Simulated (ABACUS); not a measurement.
**Run report: C, single-point calculation at one volume of an equation of state (part 2 of 2)**

The same run, continued: C (Fd-3m, 2 atoms in the cell); Kohn-Sham DFT of a periodic cell, SCAN, SG15 ONCV 1.2 PBE, no spin polarisation (ABACUS 3.10.1); cutoff 1292.54 eV, 8×8×8 k-mesh, fermi-dirac of 0.05 eV. The structure derives from an entry of the Crystallography Open Database. It belongs to a series of runs on one base structure; here: volume scaled by 1.02.

Geometry of the input (Å; fractional positions):
```
0.0000  1.7952  1.7952
1.7952  0.0000  1.7952
1.7952  1.7952  0.0000
C  0.2500  0.2500  0.2500
C  0.0000  0.0000  0.0000
```

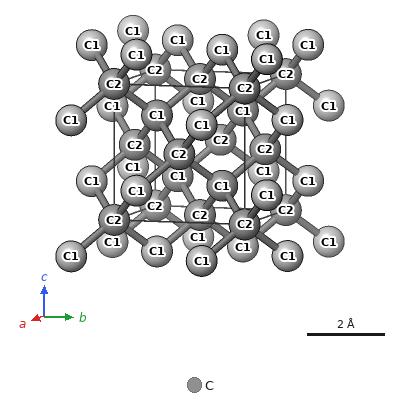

*The structure (ball-and-stick view of the cell 4 times as large as that of the calculation, set on its symmetry axes, seen slightly off an axis; neighbours outside the cell are drawn fainter; atoms are numbered from 1 in the order of the input).*

## Output, continued
```
(for optimal symmetric configuration:)
                             BRAVAIS TYPE = 3
                     BRAVAIS LATTICE NAME = 03. Cubic F (face-centered)
                                    ibrav = 3
                                    IBRAV = 3
                                  BRAVAIS = FACE CENTERED CUBIC
                       LATTICE CONSTANT A = 3.59036
Original cell was already a primitive cell.
                        ROTATION MATRICES = 48
              PURE POINT GROUP OPERATIONS = 24
                   SPACE GROUP OPERATIONS = 48
                                       C2 = 3
                                       C3 = 8
                                       C4 = 0
                                       C6 = 0
                                       S1 = 6
                                       S3 = 0
                                       S4 = 6
                                       S6 = 0
                              POINT GROUP = T_d
               POINT GROUP IN SPACE GROUP = O_h

 SETUP K-POINTS
                                    nspin = 1
                   Input type of k points = Monkhorst-Pack(Gamma)
                                   nkstot = 512
                       right hand lattice = 1
(for reciprocal lattice: )
                             BRAVAIS TYPE = 2
                     BRAVAIS LATTICE NAME = 02. Cubic I (body-centered)
                                    ibrav = 2
                       right hand lattice = 1
(for k-lattice: )
                             BRAVAIS TYPE = 2
                     BRAVAIS LATTICE NAME = 02. Cubic I (body-centered)
                                    ibrav = 2
                       right hand lattice = 1
                        ROTATION MATRICES = 48
                               nkstot_ibz = 29
K-POINTS REDUCTION ACCORDING TO SYMMETRY
     IBZ    DIRECT_X    DIRECT_Y    DIRECT_Z  WEIGHT  ibz2bz
       1  0.00000000  0.00000000  0.00000000  0.0020       0
       2  0.12500000  0.12500000  0.12500000  0.0156       1
       3  0.25000000  0.25000000  0.25000000  0.0156       2
       4  0.37500000  0.37500000  0.37500000  0.0156       3
       5  0.50000000  0.50000000  0.50000000  0.0078       4
       6  0.12500000  0.12500000  0.00000000  0.0117       9
       7  0.25000000  0.25000000  0.12500000  0.0469      10
       8  0.37500000  0.37500000  0.25000000  0.0469      11
       9  0.50000000  0.50000000  0.37500000  0.0469      12
      10  0.50000000  0.37500000  0.37500000  0.0469      13
      11  0.37500000  0.25000000  0.25000000  0.0469      14
      12  0.12500000  0.12500000  0.25000000  0.0234      15
      13  0.25000000  0.25000000  0.00000000  0.0117      18
      14  0.37500000  0.37500000  0.12500000  0.0469      19
      15  0.50000000  0.50000000  0.25000000  0.0469      20
      16 -0.37500000  0.37500000  0.37500000  0.0469      21
      17  0.50000000  0.25000000  0.25000000  0.0234      22
      18  0.37500000  0.37500000  0.00000000  0.0117      27
      19  0.50000000  0.50000000  0.12500000  0.0469      28
      20 -0.25000000  0.37500000  0.37500000  0.0234      29
      21  0.50000000  0.50000000  0.00000000  0.0059      36
      22  0.37500000  0.25000000  0.12500000  0.0469      83
      23  0.50000000  0.37500000  0.25000000  0.0938      84
      24  0.50000000  0.37500000 -0.37500000  0.0469      85
      25  0.50000000  0.37500000  0.12500000  0.0469      92
      26  0.50000000  0.37500000 -0.25000000  0.0938      93
      27 -0.37500000  0.37500000  0.25000000  0.0469      94
      28 -0.12500000  0.50000000  0.37500000  0.0234     101
      29  0.50000000  0.25000000 -0.25000000  0.0117     166

                               nkstot now = 29
[... K-POINTS DIRECT COORDINATES: 29 rows ...]

           k-point number in this process = 8
       minimum distributed K point number = 7
[... stars of the k points ...]

[... K-POINTS CARTESIAN COORDINATES: 8 rows ...]

[... K-POINTS DIRECT COORDINATES: 8 rows ...]

 SETUP PLANE WAVES FOR WAVE FUNCTIONS
     energy cutoff for wavefunc (unit:Ry) = 95
              fft grid for wave functions = [ 30, 30, 30 ]
                    number of plane waves = 1471
                         number of sticks = 169

 PARALLEL PW FOR WAVE FUNCTIONS
     PROC   COLUMNS(POT)             PW
        1            169           1471
 --------------- sum -------------------
        1            169           1471

 SETUP NONLOCAL PSEUDOPOTENTIALS IN PLANE WAVE BASIS
 C non-local projectors:
 projector 1 L=0
 projector 2 L=0
 projector 3 L=1
 projector 4 L=1
      TOTAL NUMBER OF NONLOCAL PROJECTORS = 16

 Init Non-Local PseudoPotential table :
 Init Non-Local-Pseudopotential done.

                                     npwx = 1243

 -------------------------------------------
 SELF-CONSISTENT
 -------------------------------------------
                                 init_chg = atomic

 PW ALGORITHM --------------- ION=   1  ELEC=   1--------------------------------

 Density error is 0.0848509102382
                          Error Threshold = 0.01
----------------------------------------------------------
     Energy           Rydberg                 eV
----------------------------------------------------------
 E_KohnSham     -22.7399006875       -309.3922213037
 E_Harris       -22.1343751673       -301.1536239447
 E_Fermi        1.0706253709         14.5666054681
----------------------------------------------------------

 PW ALGORITHM --------------- ION=   1  ELEC=   2--------------------------------

 Density error is 0.0110421270294
                          Error Threshold = 0.00106063637798
----------------------------------------------------------
     Energy           Rydberg                 eV
----------------------------------------------------------
 E_KohnSham     -22.7536221571       -309.5789114750
 E_Harris       -22.6020018159       -307.5160109020
 E_Fermi        1.1267421996         15.3301140913
----------------------------------------------------------

 PW ALGORITHM --------------- ION=   1  ELEC=   3--------------------------------

 Density error is 0.000394891703694
                          Error Threshold = 0.000138026587867
----------------------------------------------------------
     Energy           Rydberg                 eV
----------------------------------------------------------
 E_KohnSham     -22.7551602780       -309.5998386846
 E_Harris       -22.7908033648       -310.0847877594
 E_Fermi        1.1600120333         15.7827734020
----------------------------------------------------------

 PW ALGORITHM --------------- ION=   1  ELEC=   4--------------------------------

 Density error is 1.19915883617e-05
                          Error Threshold = 4.93614629617e-06
----------------------------------------------------------
     Energy           Rydberg                 eV
----------------------------------------------------------
 E_KohnSham     -22.7552012869       -309.6003966391
 E_Harris       -22.7587179663       -309.6482435167
 E_Fermi        1.1554175169         15.7202617986
----------------------------------------------------------

 PW ALGORITHM --------------- ION=   1  ELEC=   5--------------------------------

 Density error is 1.31999936281e-07
                          Error Threshold = 1.49894854521e-07
----------------------------------------------------------
     Energy           Rydberg                 eV
----------------------------------------------------------
 E_KohnSham     -22.7552049135       -309.6004459810
 E_Harris       -22.7552256998       -309.6007287933
 E_Fermi        1.1554022234         15.7200537196
----------------------------------------------------------

 PW ALGORITHM --------------- ION=   1  ELEC=   6--------------------------------

 Density error is 1.35718819654e-08
                          Error Threshold = 1.64999920351e-09
----------------------------------------------------------
     Energy           Rydberg                 eV
----------------------------------------------------------
 E_KohnSham     -22.7552048156       -309.6004446496
 E_Harris       -22.7550174866       -309.5978959069
 E_Fermi        1.1553651749         15.7195496490
----------------------------------------------------------

 PW ALGORITHM --------------- ION=   1  ELEC=   7--------------------------------

 Density error is 1.04228350825e-09
                          Error Threshold = 1.69648524567e-10
----------------------------------------------------------
     Energy           Rydberg                 eV
----------------------------------------------------------
 E_KohnSham     -22.7552048286       -309.6004448267
 E_KS(sigma->0) -22.7552048286       -309.6004448267
 E_Harris       -22.7551682954       -309.5999477670
 E_band         2.1276986585         28.9488253827
 E_one_elec     7.7484194688         105.4226552703
 E_Hartree      1.9629378114         26.7071390542
 E_xc           -7.0601330007        -96.0580374476
 E_Ewald        -25.4064291081       -345.6722017036
 E_entropy(-TS) -0.0000000000        -0.0000000000
 E_descf        0.0000000000         0.0000000000
 E_exx          0.0000000000         0.0000000000
 E_Fermi        1.1554036503         15.7200731342
----------------------------------------------------------

 charge density convergence is achieved
 final etot is -309.60044483 eV
 EFERMI = 15.720073134 eV

 STATE ENERGY(eV) AND OCCUPATIONS    NSPIN == 1
 1/8 kpoint (Cartesian) = 0.0000 0.0000 0.0000 (1243 pws)
       1       -9.37278     0.00390625
       2        12.9128     0.00390625
       3        12.9128     0.00390625
       4        12.9128     0.00390625
       5        19.0074    1.09154e-31
       6        19.0074    1.09154e-31
       7        19.0074    1.09154e-31
       8        26.2960        0.00000

 2/8 kpoint (Cartesian) = 0.034815 0.034815 0.034815 (1230 pws)
       1       -8.92934      0.0312500
       2        10.4265      0.0312500
       3        12.2592      0.0312500
       4        12.2592      0.0312500
       5        19.8836    2.14451e-38
       6        19.8836    2.14451e-38
       7        20.2334    1.96143e-41
       8        26.8066        0.00000

 3/8 kpoint (Cartesian) = 0.069631 0.069631 0.069631 (1227 pws)
       1       -7.61471      0.0312500
       2        6.09885      0.0312500
       3        11.1458      0.0312500
       4        11.1458      0.0312500
       5        21.2736    1.80830e-50
       6        21.2736    1.80830e-50
       7        21.3270    6.22324e-51
       8        28.1138        0.00000

 4/8 kpoint (Cartesian) = 0.10445 0.10445 0.10445 (1221 pws)
       1       -5.51287      0.0312500
       2        1.89615      0.0312500
       3        10.3415      0.0312500
       4        10.3415      0.0312500
       5        21.7248    2.17971e-54
       6        21.8964    7.04715e-56
       7        21.8964    7.04715e-56
       8        29.2519        0.00000

 5/8 kpoint (Cartesian) = 0.13926 0.13926 0.13926 (1224 pws)
       1       -3.57892      0.0156250
       2      -0.772784      0.0156250
       3        10.0604      0.0156250
       4        10.0604      0.0156250
       5        21.8225    1.54413e-55
       6        21.9732    7.59049e-57
       7        21.9732    7.59049e-57
       8        29.5604        0.00000

 6/8 kpoint (Cartesian) = 0.0000 0.0000 0.069631 (1235 pws)
       1       -8.78163      0.0234375
       2        11.1804      0.0234375
       3        11.1804      0.0234375
       4        11.4790      0.0234375
       5        18.5388    7.70690e-27
       6        21.2700    1.45923e-50
       7        21.2700    1.45923e-50
       8        26.4663        0.00000

[... levels at 2 further k points ...]

------------------------------------------------------------------------------------------
 TOTAL-FORCE (eV/Angstrom)
------------------------------------------------------------------------------------------
                        C1         0.0000000000         0.0000000000         0.0000000000
                        C2         0.0000000000         0.0000000000         0.0000000000
------------------------------------------------------------------------------------------

----------------------------------------------------------------
 TOTAL-STRESS (KBAR)
----------------------------------------------------------------
      -123.9697648057         0.0000000000         0.0000000000
         0.0000000000      -123.9697648057        -0.0000000000
         0.0000000000        -0.0000000000      -123.9697648057
----------------------------------------------------------------
 TOTAL-PRESSURE: -123.969765 KBAR

 --------------------------------------------
 !FINAL_ETOT_IS -309.6004448267427165 eV
 --------------------------------------------
```

## Standard output
```
ABACUS v3.10.1

               Atomic-orbital Based Ab-initio Computation at UStc

 dft_functional readin is: scan
 dft_functional in pseudopot file is: PBE
 Please make sure this is what you need
 UNIFORM GRID DIM        : 30 * 30 * 30
 UNIFORM GRID DIM(BIG)   : 30 * 30 * 30
 ---------------------------------------------------------
 Self-consistent calculations for electrons
 ---------------------------------------------------------
 SPIN    KPOINTS         PROCESSORS  THREADS
 1       29              4           4
 ---------------------------------------------------------
 Use plane wave basis
 ---------------------------------------------------------
 ELEMENT NATOM       XC
 C       2
 ---------------------------------------------------------
 Initial plane wave basis and FFT box
 ---------------------------------------------------------
 -------------------------------------------
 SELF-CONSISTENT :
 -------------------------------------------
 START CHARGE      : atomic
 ITER       ETOT/eV          EDIFF/eV         DRHO         DKIN
 DA1     -3.09392221e+02   0.00000000e+00   8.4851e-02   2.2813e-01
 DA2     -3.09578911e+02  -1.86690171e-01   1.1042e-02   2.2968e-02
 DA3     -3.09599839e+02  -2.09272096e-02   3.9489e-04   1.0730e-02
 DA4     -3.09600397e+02  -5.57954491e-04   1.1992e-05   1.6801e-03
 DA5     -3.09600446e+02  -4.93418601e-05   1.3200e-07   2.2493e-04
 DA6     -3.09600445e+02   1.33132555e-06   1.3572e-08   9.0990e-05
 DA7     -3.09600445e+02  -1.77110312e-07   1.0423e-09   9.3782e-05
----------------------------------------------------------------
 TOTAL-STRESS (KBAR)
----------------------------------------------------------------
      -123.9697648057         0.0000000000         0.0000000000
         0.0000000000      -123.9697648057        -0.0000000000
         0.0000000000        -0.0000000000      -123.9697648057
----------------------------------------------------------------
 TOTAL-PRESSURE: -123.969765 KBAR
```

## Summary

| quantity | value |
| --- | --- |
| outcome | converged |
| space group (tolerance 0.01 Å) | Fd-3m (227) |
| electrons treated | 8 |
| free energy | −309.6004 eV |
| Fermi energy | 15.720 eV |
| gap on the k-point mesh | 4.43 eV |
| pressure | −12.40 GPa |
| largest force (length of the vector) | under 0.001 eV/Å |

## Remarks

The cell is under a tension of 12.4 GPa at this level, so it is not at its volume of zero pressure.

Hardware used: 4 MPI ranks of Intel Xeon Platinum 8488C (Sapphire Rapids). The host was shared with other jobs.
